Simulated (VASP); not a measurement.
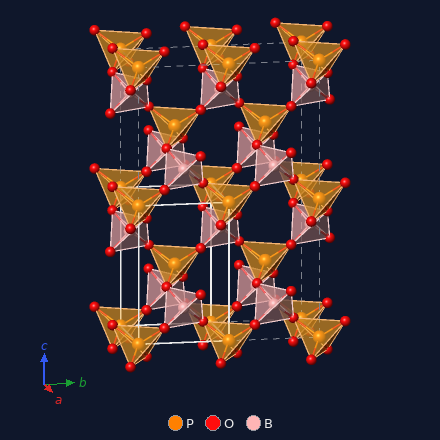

Polyhedra are drawn about B and P (bonds: B–O below 1.7 Å and O–P below 1.7 Å); other atoms are plain spheres.

BPO4 (space group I-4, No. 82). Coordinates: the end point of a relaxation with VASP Kohn-Sham DFT of a periodic cell, PBE with rVV10, VASP PAW PBE potentials, recommended in VASP.

> What figure surrounds each B or P atom, and what does it share with the other drawn polyhedra?

B: BO4 tetrahedron, sharing corners with four neighbours; P: PO4 tetrahedron, sharing corners with four neighbours.

> What is the connectivity of the polyhedra: isolated, groups, chains, layers or framework?

They form a three-dimensional framework of corner-sharing tetrahedra.

> Give the Qⁿ label of each tetrahedral site (n: corners shared with another such tetrahedron).

Qⁿ labels: B Q⁴; P Q⁴.

> How far apart are the centres of linked polyhedra?

Centre to centre across a shared corner: 2.75 Å.

The VASP run behind this (6 atoms in its input) took 14 min on one MPI rank of Intel Xeon 6975P-C (Granite Rapids). Launch command: `mpirun -np 1 vasp_std > vasp.out`. The host was shared, so the time is rough.
